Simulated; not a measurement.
LiLuO₂

```yaml
crystal:
  lattice:
    - [4.34152, 0.00000, 0.00000]
    - [0.00000, 4.34152, 0.00000]
    - [0.00000, 0.00000, 9.93764]
  atoms:
    - { symbol: Li, position: [0.50000, 0.00000, 0.25000] }
    - { symbol: Li, position: [0.00000, 0.50000, 0.75000] }
    - { symbol: Li, position: [0.00000, 0.00000, 0.50000] }
    - { symbol: Li, position: [0.50000, 0.50000, 0.00000] }
    - { symbol: Lu, position: [0.00000, 0.00000, 0.00000] }
    - { symbol: Lu, position: [0.50000, 0.50000, 0.50000] }
    - { symbol: Lu, position: [0.00000, 0.50000, 0.25000] }
    - { symbol: Lu, position: [0.50000, 0.00000, 0.75000] }
    - { symbol: O, position: [0.00000, 0.00000, 0.77486] }
    - { symbol: O, position: [0.50000, 0.50000, 0.27486] }
    - { symbol: O, position: [0.00000, 0.00000, 0.22514] }
    - { symbol: O, position: [0.50000, 0.50000, 0.72514] }
    - { symbol: O, position: [0.00000, 0.50000, 0.02486] }
    - { symbol: O, position: [0.50000, 0.00000, 0.52486] }
    - { symbol: O, position: [0.00000, 0.50000, 0.47514] }
    - { symbol: O, position: [0.50000, 0.00000, 0.97514] }
```

Space group I4₁/amd; a structure from a database of computed crystals, not necessarily the ambient phase.

All numbers below come from DFT PBEsol, scalar-relativistic, plane waves, PAW.

Question: Predict the valence pseudo-density and electron localisation function between the atoms.

Answer: Li–O (2.18 Å): ρ is about 0.24 e/Å³ halfway; the ELF peaks at about 0.80 in the valence shell of O, 0.6 Å from its nucleus, and falls to about 0 next to Li; a closed-shell, largely ionic contact.
Lu–O (2.18 Å): ρ is about 0.55 e/Å³ halfway; the ELF peaks at about 0.85 in the valence shell of O, 0.6 Å from its nucleus, and drops to about 0.15 between the two atoms; no shared electron pair shows on this line.
Lu–O (2.24 Å): ρ at the midpoint is about 0.48 e/Å³; the ELF peaks at about 0.80 in the valence shell of O, 0.6 Å from its nucleus, and drops to about 0.15 between the two atoms (no shared electron pair shows on this line).

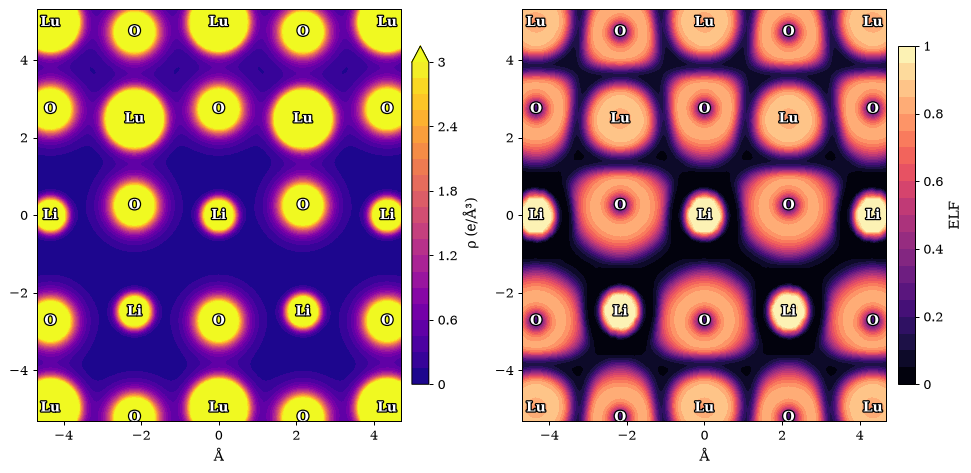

Computed valence pseudo-density and electron localisation function on the (100) plane of the conventional cell, in this order. 

Run time: the PBEsol cell relaxation behind this (8 atoms in its input) took 21 s of wall time on 8 threads of Arm Neoverse V1, with a peak memory of 0.7 GiB. Launch command: `dft run input.yaml --threads 8 --pin off --max-ram 14336MiB --backend cpu --events-out ev --progress --plain --runs-dir out`. The host was shared, and the program was a development build.
